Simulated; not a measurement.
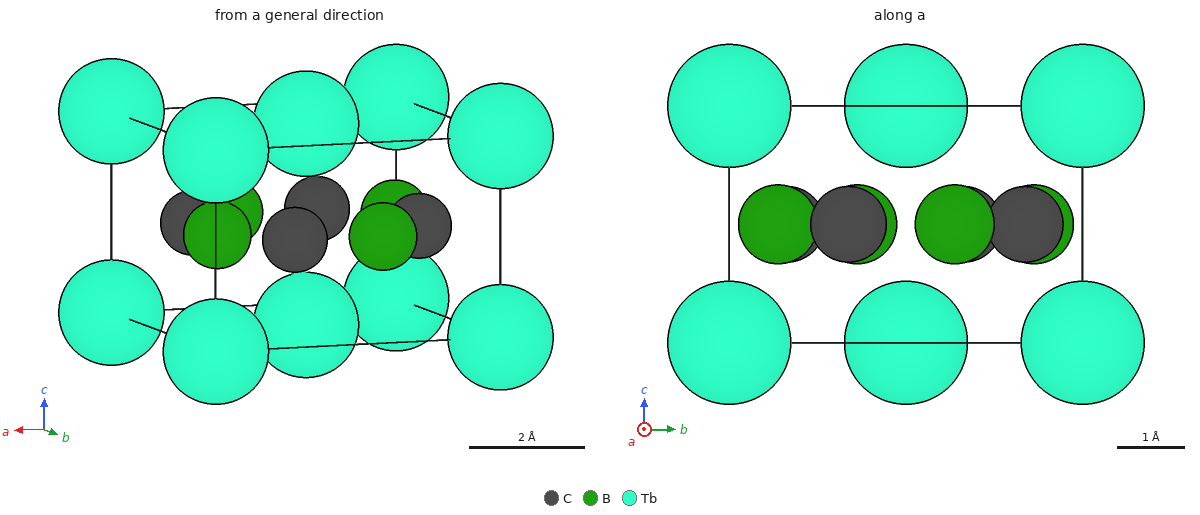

Figure: spheres-only view from a general direction and along the a axis. The frame is the conventional unit cell; atoms at its boundary are shown with their periodic copies.

Unit-cell dimensions: a = 5.29 Å, b = 5.29 Å, c = 3.55 Å, α = 90.00°, β = 90.00°, γ = 90.00°.

Formula?

Answer. TbB2C2. The cell holds 2 Tb, 4 B, 4 C, counting shared atoms by their share.

What space-group symmetry does the structure have?

Answer. P4/mbm (No. 127), with C on 4h, B on 4h and Tb on 2a.

The model is a structure as deposited in the Crystallography Open Database, scaled to 96.6 % of the listed volume; its atoms and cell weren't optimised. It was run through an electronic-structure code as a DFT input.

At this level of theory the cell isn't at rest (compressed, at 7 GPa), so its distances can differ from those at equilibrium, the more so the softer the solid.

Run time: the run behind this (10 atoms in its input) needed 5.9 min of wall time on 2 threads of Arm Neoverse V2, with a peak memory of 1 GiB. The host was shared, so the time is rough. The program was a development build.
